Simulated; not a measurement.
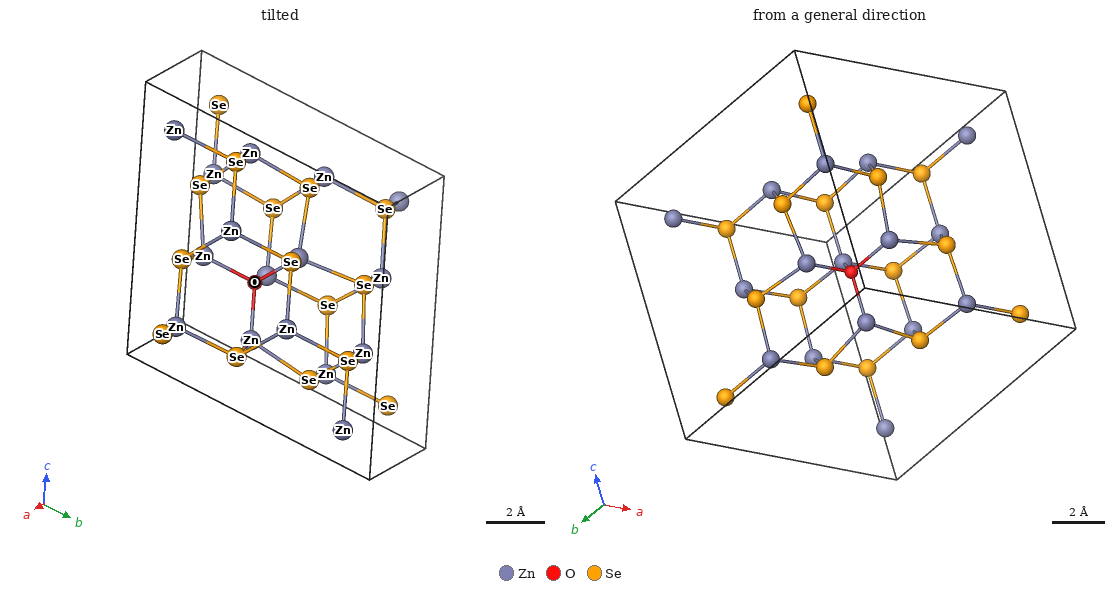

Shown here is a ball-and-stick view of the crystal, taken slightly off an axis and from a general direction. The supercell is outlined; an atom on or near a face, edge or corner is repeated at each equivalent position. The host is ZnSe, in a cell of 32 sites, and the cell is neutral.

> What imperfection does the supercell contain?

Oxygen on a selenium site (a substitutional impurity). It is bonded to four Zn in a tetrahedral arrangement at about 2.1 Å.

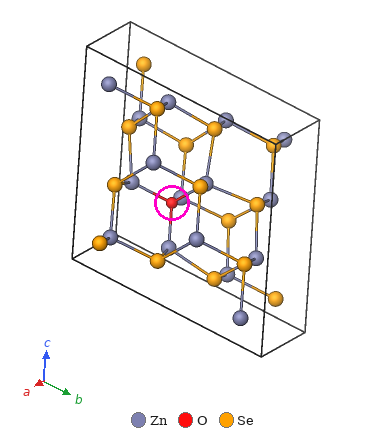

The same cell with a ring at the defect's site.

The atoms were relaxed in the host's cell with DFT PBEsol, scalar-relativistic, plane waves, PAW.

Cost: the PBEsol relaxation behind this (32 atoms in its input) took 68 s on 8 threads of Arm Neoverse V1, with a peak memory of 2.2 GiB. The machine was shared with other jobs. The program was a development build.
